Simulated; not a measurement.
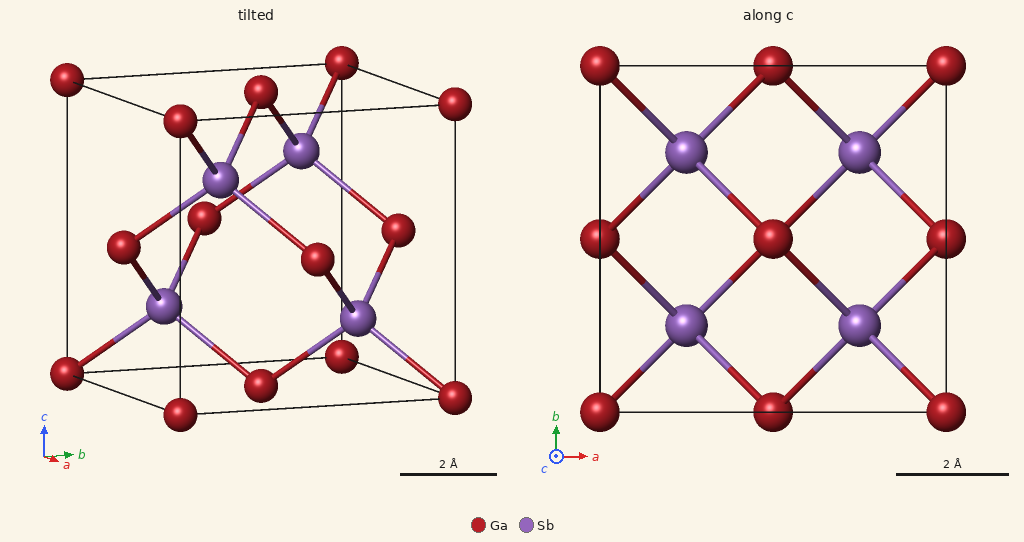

We look at a ball-and-stick model of the crystal slightly off an axis and along the c axis. One conventional unit cell is framed, with atoms on its boundary repeated. Cell: a = 6.214 Å, b = 6.214 Å, c = 6.214 Å, α = 90.00°, β = 90.00°, γ = 90.00°.

It has the composition GaSb. The space group is F-43m (No. 216); the lattice is face-centred cubic. Its structure type: zinc blende (sphalerite type). One cell contains 4 Ga, 4 Sb, 8 atoms in all. Each Ga atom is coordinated by four Sb in a tetrahedral arrangement at about 2.7 Å. Around each Sb lie four Ga in a tetrahedral arrangement at about 2.7 Å. The bonds build a three-dimensional framework.

Starting structure: a structure based on an entry of the Crystallography Open Database. Earlier steps of the study, as a rule a relaxation of our own, may have changed the cell and positions, so they can lie some per cent off the listed ones. A calculation with the program used it as input.

Timing: the PBE single point behind this (2 atoms in its input) took 9 s of wall time on one thread of Intel Xeon 6975P-C (Granite Rapids), with a peak memory of 0.58 GiB. The host was shared, and the program was a development build.
